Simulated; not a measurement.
# A series of single points on AlGa3N4

System: AlGa3N4 (8 atoms in the cell).
Method: DFT PBE, scalar-relativistic, plane waves, PAW, PAW set soft_1, no spin polarisation.

The 7 runs differ only in the geometry, by a strain of the cell at fixed fractional positions. Against run 4, the strain is εzz = η. The structure derives from a Materials Project entry.

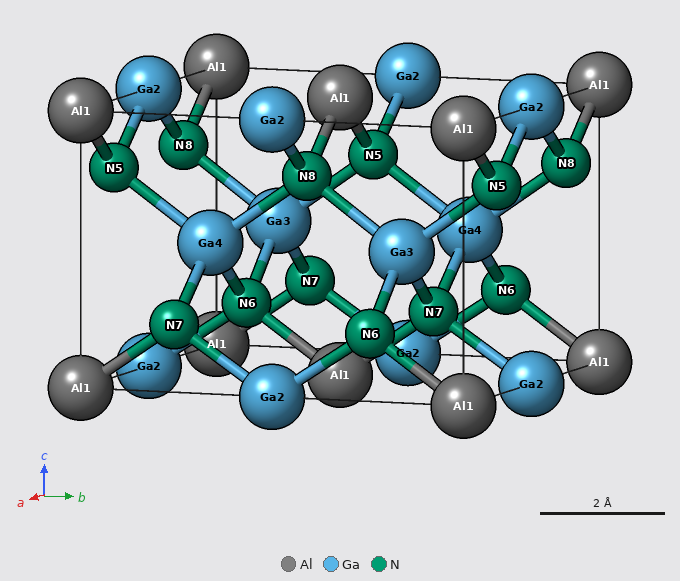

Figure 1. The structure of run 4 (ball-and-stick view of the cell 2 times as large as that of the calculation, set on its symmetry axes, seen slightly off an axis; atoms are numbered from 1 in the order of the input). An atom can appear more than once, as a periodic image.

**Input of run 4**
```yaml
crystal:
  lattice:
    - [4.5114408776, -0.1653443082, 0.0]
    - [-0.1653443082, 4.5114408776, 0.0]
    - [0.0, 0.0, 4.5114408776]
  atoms:
    - { symbol: Al, position: [0.0, 0.0, 0.0] }
    - { symbol: Ga, position: [0.5, 0.5, 0.0] }
    - { symbol: Ga, position: [0.5, 0.0, 0.5] }
    - { symbol: Ga, position: [0.0, 0.5, 0.5] }
    - { symbol: "N", position: [0.755779768, 0.755779768, 0.244220232] }
    - { symbol: "N", position: [0.755779768, 0.244220232, 0.755779768] }
    - { symbol: "N", position: [0.244220232, 0.755779768, 0.755779768] }
    - { symbol: "N", position: [0.244220232, 0.244220232, 0.244220232] }
basis:
  ecutwfc: 520.0
kpoints:
  mp_grid: { grid: [6, 6, 6] }
hamiltonian:
  xc: pbe
  pseudopotentials: { kind: paw, paw: { folder: soft_1 } }
scf:
  occupations: { method: gaussian, width: 0.05 }
output:
  forces: true
  stress: true
  eigenvalues: true
```

Command:
```bash
dft run input.yaml --threads 2 --pin off --max-ram 4096MiB --backend cpu --events-out ev --progress --plain --runs-dir out
```

Run 2 differs from it as follows:
```diff
-    - [0.0, 0.0, 4.5114408776]
+    - [0.0, 0.0, 4.0602967898]
```

**Results, with one run withheld**

```tsv
run	strain parameter η (%)	free energy per atom, from the lowest run given (meV)	pressure (GPa)	gap on the mesh (eV)
1	−15.0000	236.69	39.59	2.53
2	−10.0000	?	?	?
3	−5.0000	27.33	11.45	2.30
4	0.0000	0.00	1.29	1.91
5	5.0000	19.81	−6.80	1.48
6	10.0000	82.94	−13.13	1.03
7	15.0000	185.01	−17.95	0.56
```

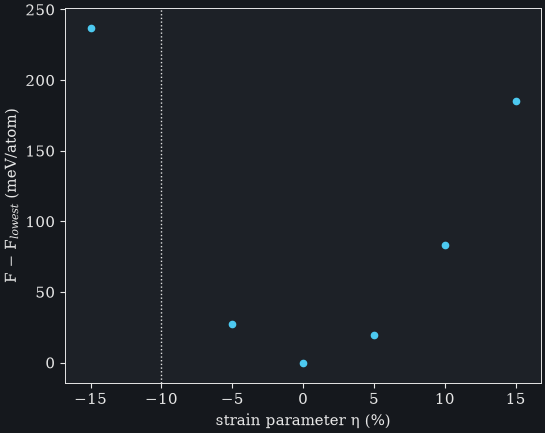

Figure 2. Free energy per atom of the runs given; the dotted line marks run 2.

Estimate the energy of run 2 from the others.

A cubic polynomial in the coordinate, fitted to the 6 runs given, misses them by at most 0.16 meV per atom. With x = η − 1.6667, it reads F = 1.6969 + 2.4735 x + 0.91196 x² − 0.0049496 x³ (meV per atom). At run 2 it gives 104.83 meV per atom, and the run itself gives 105.15. The fit has its minimum at η = 0.3252 %. The gap on the mesh lies between 0.56 eV (run 7) and 2.53 eV (run 2); run 2 has 2.53 eV. These are gaps of this functional on this mesh, which can miss the band edges; they aren't the measured gap.

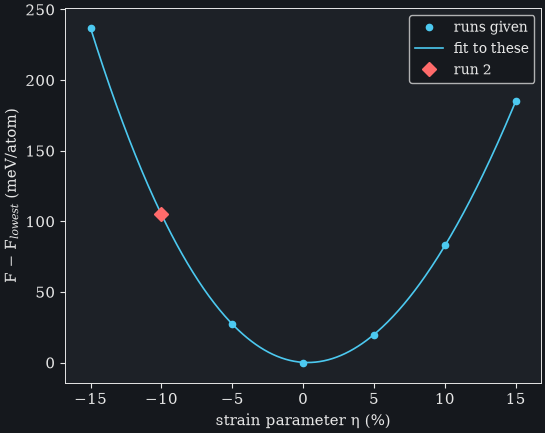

Figure 3. The fit and the withheld run.

**Output, shortened to warnings, some set-up lines, iterations and results (run 2)**
```
Basis set: ecut = 520 eV, 2233 PW (Γ), exchange–correlation on 72×72×64 points (8 copies of the dense FFT grid, shifted against one another)
Symmetry: 4 space group operations
k-points: 52 of 216 (time reversal used)
Initial density: superposition of atomic densities (chi_scale 0.1, normalization cell, long waves kept (reshape's long-wave potential 0.04 eV rms))
[...]
SCF iter   1: F=—  HF=-13430.750576 eV  |F-HF|=—  |Δ(HF+E_count)|=         —  Δρ=1.33e-1  dr2=1.34e1  ethr=3.10e-3  ⟨swp⟩=6.4  Hψ=7695  notcnv=0
SCF iter   2: F=—  HF=-13427.090007 eV  |F-HF|=—  |Δ(HF+E_count)|=    3.66e0  Δρ=5.05e-2  dr2=1.21e0  ethr=3.10e-3  ⟨swp⟩=2.9  Hψ=4508  notcnv=0  defer=174
SCF iter   3: F=—  HF=-13426.857059 eV  |F-HF|=—  |Δ(HF+E_count)|=   2.33e-1  Δρ=2.09e-2  dr2=2.39e-1  ethr=1.95e-3  ⟨swp⟩=2.0  Hψ=2136  notcnv=0  defer=174
SCF iter   4: F=—  HF=-13426.827502 eV  |F-HF|=—  |Δ(HF+E_count)|=   2.96e-2  Δρ=2.92e-3  dr2=7.22e-3  ethr=3.85e-4  ⟨swp⟩=3.0  Hψ=3705  notcnv=0  defer=174
SCF iter   5: F=—  HF=-13426.827421 eV  |F-HF|=—  |Δ(HF+E_count)|=   8.05e-5  Δρ=2.82e-3  dr2=3.03e-3  ethr=1.17e-5  ⟨swp⟩=2.0  Hψ=3699  notcnv=0  defer=122
SCF iter   6: F=—  HF=-13426.828063 eV  |F-HF|=—  |Δ(HF+E_count)|=   6.42e-4  Δρ=1.01e-3  dr2=4.56e-4  ethr=4.88e-6  ⟨swp⟩=2.3  Hψ=3175  notcnv=0  defer=122
SCF iter   7: F=—  HF=-13426.828216 eV  |F-HF|=—  |Δ(HF+E_count)|=   1.53e-4  Δρ=2.25e-4  dr2=2.90e-5  ethr=7.35e-7  ⟨swp⟩=2.0  Hψ=3373  notcnv=0  defer=122
SCF iter   8: F=—  HF=-13426.828231 eV  |F-HF|=—  |Δ(HF+E_count)|=   1.52e-5  Δρ=8.10e-5  dr2=5.51e-6  ethr=4.67e-8  ⟨swp⟩=2.0  Hψ=3578  notcnv=0  defer=122
SCF iter   9: F=-13426.828231 eV  HF=-13426.828231 eV  |F-HF|=3.73e-8  |Δ(HF+E_count)|=   3.83e-7  Δρ=1.12e-5  dr2=8.73e-8  ethr=1.61e-10  ⟨swp⟩=8.9  Hψ=9676  notcnv=0
SCF 1 converged in 9 iterations: F = -13426.828231 eV  dr2 = 8.73e-8
SCF converged after 9 iterations
Free energy (F): -13426.828231 eV
Harris-Foulkes:  -13426.828231 eV  (|F-HF|=3.73e-8)
Internal energy: -13426.828231 eV  (E = F + TS)
E sigma→0 (E₀):  -13426.828231 eV
Fermi energy:    11.650042 eV
--- Per-component energies (eV) ---
  E_band       = 50.065777
  E_kinetic    = 892.463224
  E_local      = -4700.392551  (includes V_loc(G=0)·N_el)
  E_nonlocal   = -116.771526
  E_hartree    = 2907.803087
  E_xc         = -470.522637
  E_vxc        = -505.771486  (∫ρ·V_xc dr)
  E_paw        = -6973.731828  (= ΣΔE_a)
  E_vpaw       = -1335.062429  (= ΣTr[D̂ρ^β])
  E_aug_tail   = -0.000052  (compensation charges beyond the density's cutoff)
  E_ewald      = -4965.675950
  E_smearing   = -0.000000  (= −TS)
  E_closure    = 0.000000  (closes the sum)
  Σ components = -13426.828231   (vs F -13426.828231, Δ=0.00e0)
--- Forces (eV/Å), atoms counted from 1 ---
  atom   1  Al     0.00000000    -0.00000000    -1.00703891
  atom   2  Ga     0.00000000     0.00000000    -0.87565400
  atom   3  Ga     0.00000000     0.00000000    -0.98213269
  atom   4  Ga     0.00000000     0.00000000    -0.98213269
  atom   5  N     -0.10265464    -0.10265464     0.84887327
  atom   6  N      0.01031808    -0.01031808     1.07454258
  atom   7  N     -0.01031808     0.01031808     1.07454258
  atom   8  N      0.10265464     0.10265464     0.84887327
  max |Σ_I F_I| component: 1.27e-4 eV/Å
--- Stress (GPa, compression-positive) ---
       21.527599      17.486833      -0.000000
       17.486833      21.527599       0.000000
       -0.000000       0.000000      29.106987
  P = ⅓ Tr σ = 24.0541 GPa (240.541 kbar)
```

Run times: 7 timed runs behind this (PBE single point; inputs of 8 atoms) took 23 to 32 s of wall time each (median 26 s), on 2 threads of Arm Neoverse N1. The hosts were shared, and the program was a development build.
